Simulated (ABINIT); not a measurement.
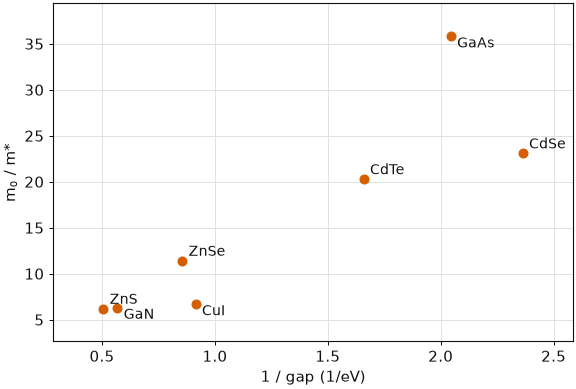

Inverse electron mass at the conduction-band bottom at Γ (harmonic mean of the principal masses, from density-functional perturbation theory in ABINIT) against the inverse direct gap on the same cell, functional and potentials, for zincblende compounds. No spin polarisation, no spin-orbit coupling; potentials: PseudoDojo NC SR LDA v0.4.1 standard, PseudoDojo NC SR PBE v0.4.1 standard and PseudoDojo NC SR PBEsol v0.4.1 standard.

### How does the electron mass follow the gap?

The two-band k·p rule m0/m* = 1 + Ep/Eg turns each pair into an energy Ep: CdSe 9.3, GaAs 17.0, CdTe 11.6, CuI 6.3, ZnSe 12.2, GaN 9.4 and ZnS 10.3 eV, with a median of 10.3 eV. Ep varies from compound to compound, so the gap fixes the mass only roughly.

| compound | functional | a (Å) | gap at Γ (eV) | m*/m0 |
| --- | --- | --- | --- | --- |
| CdSe | PBEsol | 6.141 | 0.423 | 0.043 |
| GaAs | LDA | 5.601 | 0.489 | 0.0279 |
| CdTe | LDA | 6.414 | 0.603 | 0.049 |
| CuI | PBE | 6.063 | 1.093 | 0.149 |
| ZnSe | PBEsol | 5.668 | 1.168 | 0.088 |
| GaN | PBE | 4.507 | 1.759 | 0.158 |
| ZnS | PBEsol | 5.404 | 1.975 | 0.161 |

This Ep is only what the two-band rule gives at this level of theory; tabulated Kane energies are larger. An understated gap makes such a mass too light. Spin-orbit coupling is left out, which matters for I, Te, Se and As. GaAs and CdTe: the cell was built by a generator and isn't the measured one. The usual form of CdSe is wurtzite, though both occur. The usual form of GaN is wurtzite.

Time and hardware: 14 timed runs behind this (inputs of 2 atoms) needed 19 s to 6.7 min of wall time each (median 54 s), on 1 to 4 threads or MPI ranks of various AMD EPYC, Arm Neoverse and Intel Xeon processors. For example: PBEsol single point (3 runs), 21 to 51 s each on 1 to 4 threads or MPI ranks; PBE single point (2 runs), 19 s to 2 min each on one thread; LDA single point (2 runs), 43 s to 1.9 min each on one thread. Each time covers all that its run computed. The hosts were shared with other jobs.
